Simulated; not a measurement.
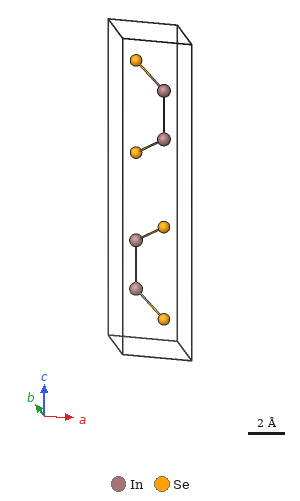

Normal modes of solid InSe, space group P6₃/mmc (No. 194), at the zone centre. The picture is a ball-and-stick view of the cell of the calculation, seen slightly off an axis.

Level of theory: DFT PBE, scalar-relativistic, plane waves, PAW. Set-up: plane-wave cutoff 420 eV; k-point mesh 12 × 12 × 2; occupations gaussian; smearing width 0.05 eV; no spin polarisation.

Frequencies are those without the non-analytic (LO–TO) term.

> List the optical modes.

The calculation's cell holds 8 atoms, so there are 21 optical modes, in 11 levels. The lowest is so near zero that its sign isn't certain.

```csv
level,symmetry,frequency (cm⁻¹),activity
1,E₂g,5,Raman-active
2,B₁g,11,silent
3,E₂u,36,silent
4,E₁g,37,Raman-active
5,B₂u,100,silent
6,A₁g,100,Raman-active
7,4-fold,160,not assigned
8,4-fold,164,not assigned
9,A₂u,183,infrared-active
10,B₁g,188,silent
11,two close modes,215,not assigned
```

The displacement patterns (one member of each degenerate set), 6 of the levels:

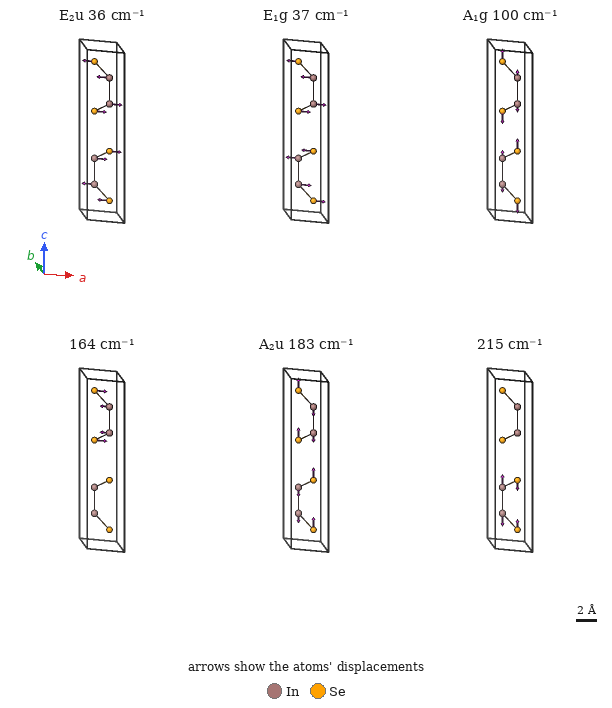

Limits of the set-up: without a dispersion correction the spacing of layers or molecules that only dispersion holds together is unreliable.

A run of the PBE phonon calculation behind this took 7.2 min of wall time on 2 threads of Intel Xeon at 2.5 GHz (Skylake/Cascade Lake), with a peak memory of 1.5 GiB. The command was `dft run input.yaml --threads 2 --pin off --max-ram 5120MiB --backend cpu --events-out ev --progress --plain --runs-dir out`. The host was shared, and the program was a development build.
